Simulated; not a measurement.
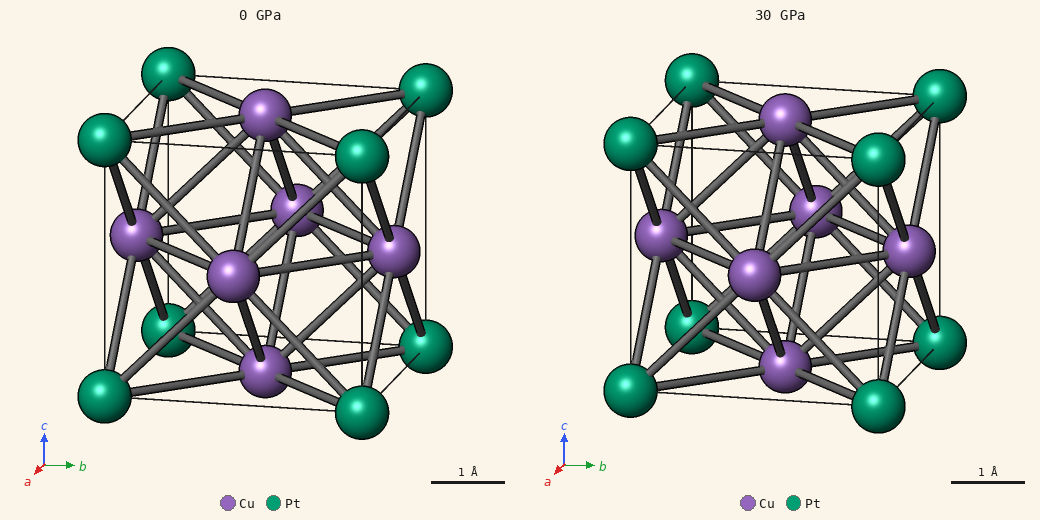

Cu₃Pt, Cu₃Au (L1₂) type, space group Pm-3m (No. 221), relaxed (cell and atoms) under a series of hydrostatic pressures; the conventional cell is drawn at the lowest and the highest, to one scale (sticks follow a distance rule). The start was a structure as deposited in the Crystallography Open Database.

Alike in all runs: unnamed code; functional PBEsol; potentials built-in PAW; cutoff 420 eV; k mesh 7 × 7 × 7 on the run's cell of 4 atoms; occupations fermi-dirac, width 0.05 eV; no spin polarisation; no spin-orbit coupling.

| pressure (GPa) | volume (Å³/atom) | a (Å) |
| --- | --- | --- |
| 0.0 | 12.344 | 3.669 |
| 2.0 | 12.221 | 3.656 |
| 5.0 | 12.051 | 3.639 |
| 10.0 | 11.800 | 3.614 |
| 20.0 | ? | ? |
| 30.0 | 11.017 | 3.532 |

Fit a third-order Birch-Murnaghan equation to the rows given and use it to fill in the volume that is left out.

The fit gives V0 = 12.34 Å³/atom, B0 = 198 GPa and B0′ = 5.0, which puts the volume at 20.0 GPa at 11.37 Å³/atom. The run gave volume 11.370 Å³/atom; a 3.569 Å.

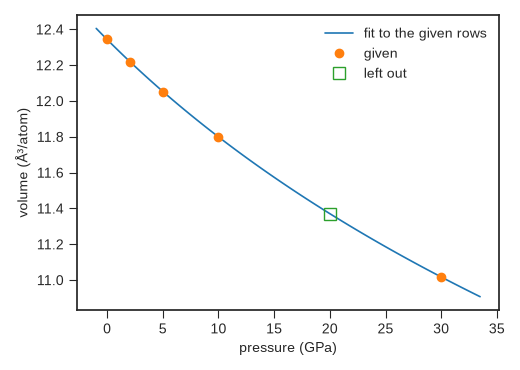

Volume against pressure, with the fit. The structure was kept in its own symmetry, so a change to another phase within this range wouldn't be seen.

Caveat: the plane-wave basis is chosen anew once the cell has moved, so the energies of steps on either side of that aren't comparable; spin-orbit coupling is left out, which matters for Pt, if less for volumes and forces than for levels.

Time and hardware: 6 timed runs behind this (PBEsol cell relaxation; inputs of 4 atoms) needed 17 to 25 s of wall time each (median 19 s), on 2 threads of Intel Xeon at 2.5 GHz (Skylake/Cascade Lake). Launch command: `dft run input.yaml --threads 2 --pin off --max-ram 5632MiB --backend cpu --events-out ev --progress --plain --runs-dir out`. The hosts were shared with other jobs. The program was a development build.
